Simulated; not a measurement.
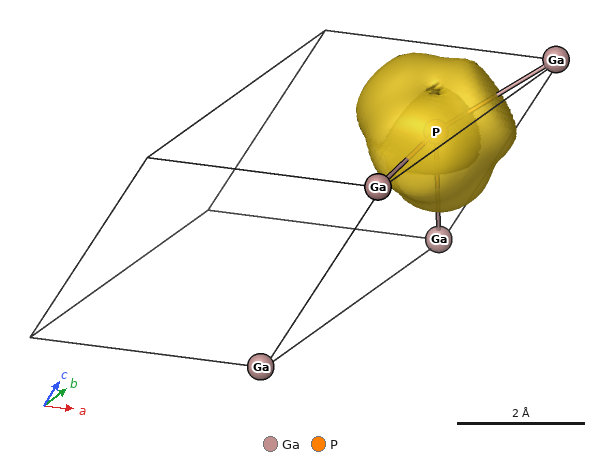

Figure 1: GaP. Isosurface of the ELF at 0.7 (yellow), seen at an oblique angle. Core shells and regions of very low density are left out. Sticks mark near contacts.

Space group P1; not relaxed (largest force 1.9 eV/Å); PAW files of the earlier set (soft_1).

Computed with DFT PBE, scalar-relativistic, plane waves, PAW.

Input file:

```
crystal:
  lattice:
    - [0.0, 2.752791938, 2.752791938]
    - [2.752791938, 0.0, 2.752791938]
    - [2.752791938, 2.752791938, 0.0]
  atoms:
    - { symbol: Ga, position: [-0.0084723484, 0.0141205807, 0.0084723484] }
    - { symbol: P, position: [0.7690715467, 0.7182140888, 0.7309284533] }
basis:
  ecutwfc: 420
kpoints:
  mp_grid: { grid: [8, 8, 8] }
hamiltonian:
  xc: pbe
  pseudopotentials: { kind: paw, paw: { folder: soft_1 } }
scf:
  occupations: { method: gaussian, width: 0.05 }
output:
  forces: true
  stress: true
  eigenvalues: true
  write_density: true
  write_potential: true
  elf: true
  volumetric_format: npy
```

Command:

```sh
dft run input.yaml --threads 1 --pin off --max-ram 2048MiB --backend cpu --events-out ev --progress --plain --runs-dir out
```

Below, planes, directions and counts refer to the conventional cell (a = 3.89 Å, b = 3.89 Å, c = 3.89 Å, α = 60.00°, β = 60.00°, γ = 60.00°).

> What do the ELF domains correspond to?

At this value the surface marks out one region on P in which the atom's valence shell and bonds are merged, counted in one cell of 2 atoms. Any copies at cell faces, edges or corners count once. Profiles from the grid: Ga–P (2.24 Å): the ELF peaks at about 0.90 in the valence shell of P, 0.8 Å from its nucleus, and is about 0.75 at the midpoint. Ga–P (2.30 Å): the ELF peaks at about 0.90 in the valence shell of P, 0.9 Å from its nucleus, and is about 0.75 at the midpoint.

> Does the calculation give a band gap?

It is gapped, with a Kohn–Sham gap of 0.75 eV at the computed k-points, an upper bound to the gap of this method.

Cost: the PBE single point behind this (2 atoms in its input) took 20 s (wall time) on one thread of Intel Xeon Platinum 8259CL (Skylake/Cascade Lake), with a peak memory of 0.48 GiB. The host was shared, and the program was a development build.
